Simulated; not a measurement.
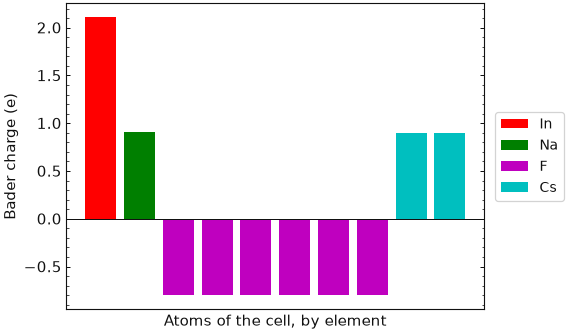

Bader charges of the atoms (positive: electrons lost).

Calculation on Cs2NaInF6, space group Fm-3m, 10 atoms in the cell, a database entry, rescaled; a = 6.24 Å, b = 6.24 Å, c = 6.24 Å, α = 60.00°, β = 60.00°, γ = 60.00°.

Computed with an electronic-structure code: DFT with PBE, PAW plane waves, no spin polarisation, 5×5×5 k mesh, 420 eV cutoff.

> What are the charges by element?

The Bader charges are In +2.11 e, Na +0.90 e, Cs +0.90 e and F −0.80 e. Summed over the cell, In gives up most (2.1 e) and F takes most (4.8 e).

The atoms aren't at rest in this cell (largest force 1.5 eV/Å), so the relaxed material can differ. The cell is at 7 GPa in this functional.

Timing: the run behind this (10 atoms in its input) needed 76 s on one thread (processor not recorded). The program was a development build.
